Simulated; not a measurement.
The structure in question:

```cif
data_structure
_symmetry_space_group_name_H-M 'P 1'
_symmetry_Int_Tables_number 1
_cell_length_a 3.8970
_cell_length_b 3.8970
_cell_length_c 3.8970
_cell_angle_alpha 90.000
_cell_angle_beta 90.000
_cell_angle_gamma 90.000
_cell_volume 59.18
loop_
_atom_site_label
_atom_site_type_symbol
_atom_site_fract_x
_atom_site_fract_y
_atom_site_fract_z
_atom_site_occupancy
Mn1 Mn 0.00000 0.00000 0.00000 1
Pt1 Pt 0.00000 0.50000 0.50000 1
Pt2 Pt 0.50000 0.00000 0.50000 1
Pt3 Pt 0.50000 0.50000 0.00000 1
```

What crystal do these data define?

Answer. Its composition is MnPt₃. The structure has Pm-3m (No. 221) symmetry and a primitive cubic lattice. The arrangement is known as Cu₃Au (L1₂) type. One cell contains 1 Mn, 3 Pt, 4 atoms in all. The coordination shell of Mn holds twelve Pt in a cuboctahedral arrangement at 2.76 Å. The neighbours of Pt are eight Pt and four Mn in a cuboctahedral arrangement (2.76 Å to Pt, 2.76 Å to Mn). The bonds build a three-dimensional framework.

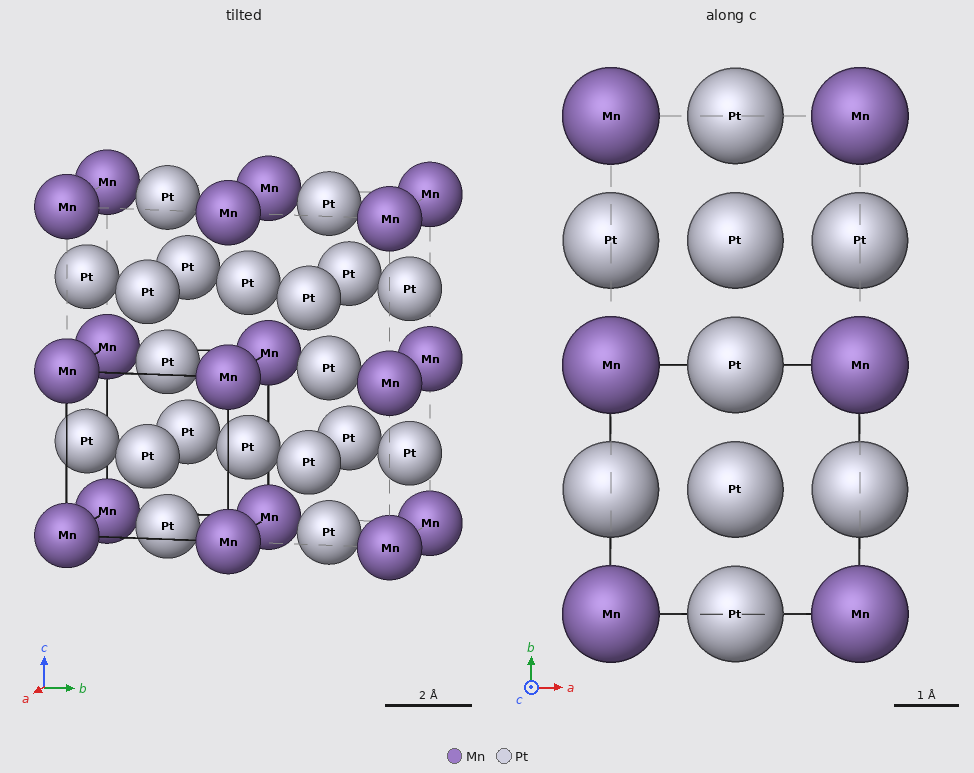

The image is a spheres-only drawing of a crystal, viewed slightly off an axis and along the c axis. The picture spans 1×2×2 cells, one conventional unit cell being drawn with solid lines.

It goes back to a structure as deposited in the Crystallography Open Database. Earlier steps of the study, as a rule a relaxation of our own, may have changed the cell and positions, so they can lie some per cent off the listed ones. A calculation with the program used it as input.

Run time: the run behind this (4 atoms in its input) took 83 s on one thread of Intel Xeon 6975P-C (Granite Rapids), with a peak memory of 0.82 GiB. Launch command: `dft run input.yaml --threads 1 --pin off --max-ram 2560MiB --backend cpu --events-out ev --progress --plain --runs-dir out`. The host was shared, and the program was a development build.
